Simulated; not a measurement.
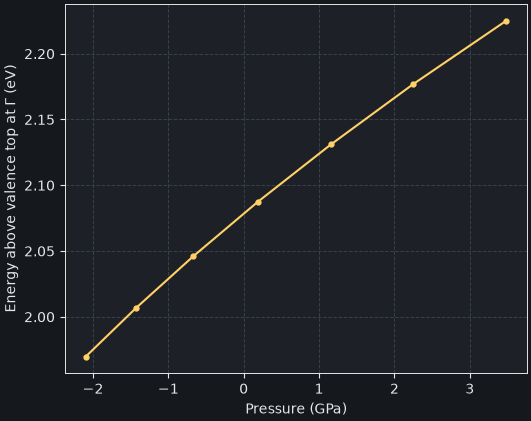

Lowest conduction level at Γ, counted from the valence-band top at Γ.

System: CuI, space group P4/nmm (No. 129), 4 atoms in the cell. The cell is scaled at fixed shape and fractional positions. At 27.40 Å³/atom, a = 4.090 Å, c = 6.551 Å (tetragonal axes). Method: r2SCAN, all-electron LAPW, no spin polarisation, no spin-orbit coupling, 7×7×4 k mesh.

### How does this level move from −2.1 GPa to 3.5 GPa?

Γ rises by 0.26 eV.

### What is the pressure coefficient?

A straight line through the points has a slope of +46 at Γ (meV per GPa).

The values:
| pressure | Γ (eV) | volume (Å³/atom) |
| --- | --- | --- |
| −2.1 GPa | 1.97 | 29.05 |
| −1.4 GPa | 2.01 | 28.50 |
| −0.7 GPa | 2.05 | 27.95 |
| 0.2 GPa | 2.09 | 27.40 |
| 1.2 GPa | 2.13 | 26.85 |
| 2.3 GPa | 2.18 | 26.30 |
| 3.5 GPa | 2.23 | 25.76 |

Spin-orbit coupling is left out, which matters for I. LDA, GGA and most meta-GGA functionals understate gaps. The usual form of CuI is zincblende. Z is left out: the lowest level there has a kink along the series, as when two levels cross.

Run times: 7 timed runs behind this (r2SCAN single point; inputs of 4 atoms) took 13 to 18 s of wall time each (median 15 s), on 2 threads of Intel Xeon 6975P-C (Granite Rapids). The hosts were shared, and the program was a development build.
